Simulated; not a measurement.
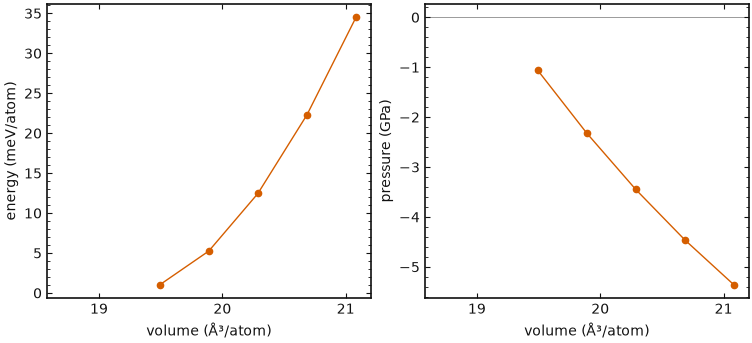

The figure shows the energy and pressure against volume for GaAs, space group Pmm2 (No. 25).

Cell as given: a = 2.675 Å, b = 5.269 Å, c = 2.822 Å, α = 90.00°, β = 90.00°, γ = 90.00°; 2 atoms.

Computed with an electronic-structure code: plane-wave DFT, no spin polarisation; energies at scaled volumes of the given cell, shape and fractions fixed, counted from the fit's minimum, third-order Birch-Murnaghan fit. Level: r2SCAN.

k mesh 10×5×9; occupations Fermi–Dirac; smearing width 0.05 eV; potentials built-in PAW; wave cutoff 500 eV; density cutoff 2000 eV.

The points at volume 18.70 Å³/atom and 19.09 Å³/atom are left out of the plot. What values does the calculation give there?

```tsv
volume (Å³/atom)	energy (meV/atom)	pressure (GPa)
18.70	2.90	1.93
19.09	0.10	0.35
```

Note: shape and atomic fractions are frozen while scaling, which makes layered, chain and framework solids too stiff.

Run time: the r2SCAN equation of state behind this (2 atoms in its input) took 31 s on 2 threads of Intel Xeon Platinum 8488C (Sapphire Rapids). The host was shared, and the program was a development build.
